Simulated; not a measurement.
Input file:

```
crystal:
  lattice:
    - [4.9299593294, 0.0, 0.0]
    - [-2.4649796647, 4.2694700189, 0.0]
    - [0.0, 0.0, 27.1076490176]
  atoms:
    - { symbol: C, position: [0.0, 0.0, 0.3135646411] }
    - { symbol: C, position: [0.0, 0.5, 0.3135646411] }
    - { symbol: C, position: [0.5, 0.0, 0.3135646411] }
    - { symbol: C, position: [0.5, 0.5, 0.3135646411] }
    - { symbol: C, position: [0.3333333333, 0.1666666667, 0.3135646324] }
    - { symbol: C, position: [0.3333333333, 0.6666666667, 0.3135646324] }
    - { symbol: C, position: [0.8333333333, 0.1666666667, 0.3135646324] }
    - { symbol: C, position: [0.8333333333, 0.6666666667, 0.3135646324] }
    - { symbol: C, position: [0.0, 0.0, 0.4378548833] }
    - { symbol: C, position: [0.0, 0.5, 0.4378548833] }
    - { symbol: C, position: [0.5, 0.0, 0.4378548833] }
    - { symbol: C, position: [0.5, 0.5, 0.4378548833] }
    - { symbol: C, position: [0.1666666667, 0.3333333333, 0.4378548746] }
    - { symbol: C, position: [0.1666666667, 0.8333333333, 0.4378548746] }
    - { symbol: C, position: [0.6666666667, 0.3333333333, 0.4378548746] }
    - { symbol: C, position: [0.6666666667, 0.8333333333, 0.4378548746] }
    - { symbol: C, position: [0.0, 0.0, 0.5621451254] }
    - { symbol: C, position: [0.0, 0.5, 0.5621451254] }
    - { symbol: C, position: [0.5, 0.0, 0.5621451254] }
    - { symbol: C, position: [0.5, 0.5, 0.5621451254] }
    - { symbol: C, position: [0.3333333333, 0.1666666667, 0.5621451167] }
    - { symbol: C, position: [0.3333333333, 0.6666666667, 0.5621451167] }
    - { symbol: C, position: [0.8333333333, 0.1666666667, 0.5621451167] }
    - { symbol: C, position: [0.8333333333, 0.6666666667, 0.5621451167] }
    - { symbol: C, position: [0.0, 0.0, 0.6864353676] }
    - { symbol: C, position: [0.0, 0.5, 0.6864353676] }
    - { symbol: C, position: [0.5, 0.0, 0.6864353676] }
    - { symbol: C, position: [0.5, 0.5, 0.6864353676] }
    - { symbol: C, position: [0.1666666667, 0.3333333333, 0.6864353589] }
    - { symbol: C, position: [0.1666666667, 0.8333333333, 0.6864353589] }
    - { symbol: C, position: [0.6666666667, 0.3333333333, 0.6864353589] }
    - { symbol: C, position: [0.6666666667, 0.8333333333, 0.6864353589] }
basis:
  ecutwfc: 420
kpoints:
  mp_grid: { grid: [6, 6, 1] }
hamiltonian:
  xc: pbe
  dispersion: d3bj
scf:
  occupations: { method: gaussian, width: 0.1 }
output:
  forces: true
  eigenvalues: true
  write_density: true
  write_potential: true
  elf: true
  volumetric_format: npy
relax:
  adjacent_minimum: "off"
  f_tol: 0.03
  max_steps: 70
  constraints: [{ sites: [0, 1, 2, 3, 4, 5, 6, 7, 8, 9, 10, 11, 12, 13, 14, 15] }]
efield:
  axis: 3
  dipole_correction: true
  ramp_width: 0.04
```

Run with:

```sh
dft run input.yaml --threads 4 --pin off --max-ram 10240MiB --backend cpu --events-out ev --progress --plain --runs-dir out
```

All numbers below come from an electronic-structure code, DFT PBE+D3(BJ), scalar-relativistic, plane waves, PAW.

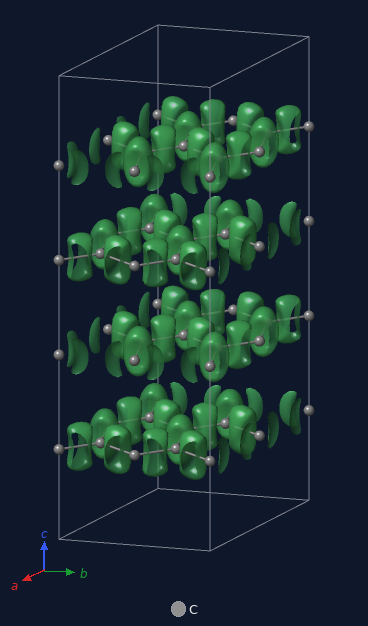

C (slab). Isosurface of the electron localisation function at 0.7 (green), seen at an oblique angle. Core shells and regions of very low density are left out. Sticks mark near contacts.

Core electrons are frozen (PAW), and the valence fields are smoothed inside the atomic spheres.

### Identify the bonds, lone pairs and shells in this picture.

The surface consists of 48 regions between bonded C–C atoms (shared pairs), counted in one cell of 32 atoms. Counts are for one cell; the picture repeats the cell along the surface.

Values along some short contacts:
C–C (1.42 Å): the ELF peaks at about 0.95 between the atoms: localised, covalent bonding.

Time and hardware: the PBE+D3(BJ) relaxation behind this (32 atoms in its input) took 6.9 s on 4 threads of AMD EPYC 9R45 (Zen 5), with a peak memory of 1.4 GiB. The host was shared, so the time is rough. The program was a development build.
